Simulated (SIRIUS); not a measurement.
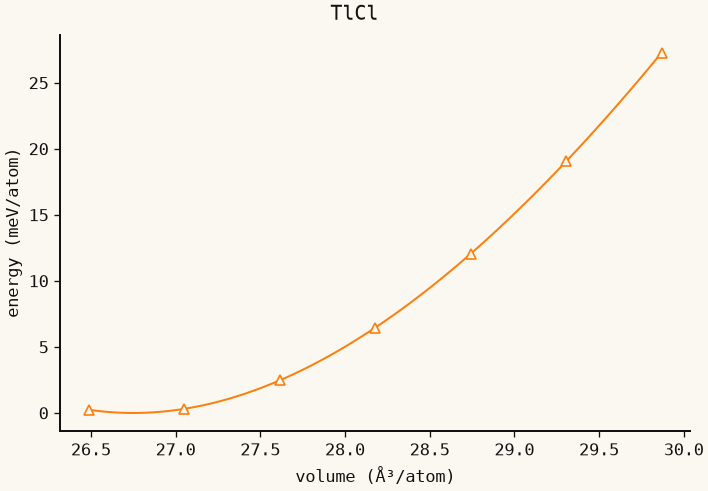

The plot gives the computed energy against volume for TlCl, space group Pm-3m (No. 221).

Structure:
```
CELL_PARAMETERS angstrom
3.83400 0.00000 0.00000
0.00000 3.83400 0.00000
0.00000 0.00000 3.83400
ATOMIC_POSITIONS crystal
Tl 0.00000 0.00000 0.00000
Cl 0.50000 0.50000 0.50000
```

Method: plane-wave DFT, no spin polarisation; energies at scaled volumes of the given cell, shape and fractions fixed, counted from the fit's minimum, third-order Birch-Murnaghan fit (SIRIUS 7.10.0). Level: PBEsol.

```tsv
setting	value
k mesh	7×7×7
occupations	Fermi–Dirac
smearing width	0.05 eV
potentials	dojo sr pbesol 0.4.1 standard
wave cutoff	849.1 eV
density cutoff	3397 eV
```

From this curve and the settings, what does the calculation give for the pressure at the same points?

The pressure falls from 0.29 GPa at volume 26.49 Å³/atom to −2.51 GPa at 29.87 Å³/atom, and changes sign near 26.75 Å³/atom.

| volume (Å³/atom) | pressure (GPa) |
| --- | --- |
| 26.49 | 0.29 |
| 27.05 | −0.34 |
| 27.62 | −0.90 |
| 28.18 | −1.38 |
| 28.74 | −1.81 |
| 29.31 | −2.18 |
| 29.87 | −2.51 |

Caveats: spin-orbit coupling left out, heavy elements.

Timing: the PBEsol equation of state behind this (2 atoms in its input) took 3.2 min on one thread of Arm Neoverse V1. The host was shared with other jobs, which can slow a run.
